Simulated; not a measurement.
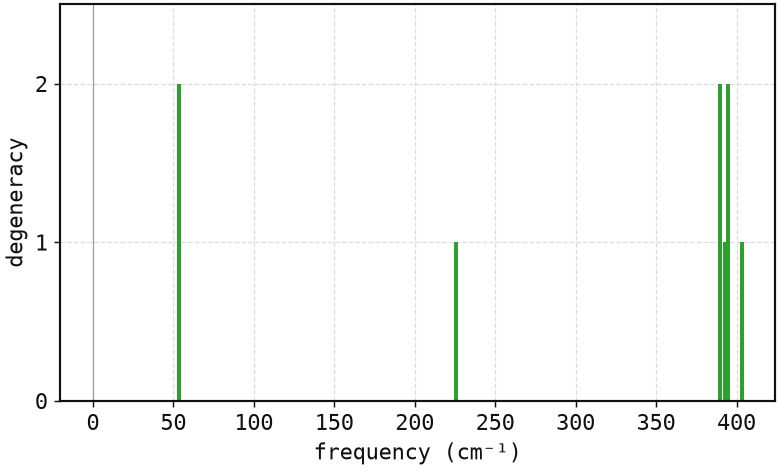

The picture above shows the zone-centre optical phonon frequencies (the three acoustic modes are left out) for AlAs, space group P6_3mc (No. 186).

Structure:
```cif
data_structure
_symmetry_space_group_name_H-M 'P 1'
_symmetry_Int_Tables_number 1
_cell_length_a 3.8540
_cell_length_b 3.8540
_cell_length_c 6.3472
_cell_angle_alpha 90.000
_cell_angle_beta 90.000
_cell_angle_gamma 120.000
_cell_volume 81.65
loop_
_atom_site_label
_atom_site_type_symbol
_atom_site_fract_x
_atom_site_fract_y
_atom_site_fract_z
_atom_site_occupancy
Al1 Al 0.33333 0.66667 0.00109 1
Al2 Al 0.66667 0.33333 0.50109 1
As1 As 0.33333 0.66667 0.37491 1
As2 As 0.66667 0.33333 0.87491 1
```

How it was computed, with an electronic-structure code: harmonic phonon frequencies at the zone centre with atoms at rest in the given cell, without the long-range term of polar modes, the three translations left out, imaginary frequencies are negative; plane waves with PAW datasets, Γ-centred k mesh. Level: LDA, no spin polarisation.

| setting | value |
| --- | --- |
| wave cutoff | 420 eV |
| k mesh | 12×12×4 |
| occupations | fixed |
| pressure | 8 GPa |
| phonon method | linear response |

**Are there unstable modes?**

No frequency is imaginary, so the structure is stable to these displacements (zone-boundary modes weren't tested here).

**What is the highest frequency?**

The highest mode lies at 403.6 cm⁻¹ (without the field of polar modes).

Note: response not fully shown to be converged on the k mesh.

Timing: the LDA phonon run behind this took 6.2 min of wall time on one thread of Arm Neoverse V1, with a peak memory of 1.4 GiB. The command was `dft run input.yaml --threads 1 --pin off --max-ram 3072MiB --backend cpu --events-out ev --progress --plain --runs-dir out`. The host was shared with other jobs. The program was a development build.
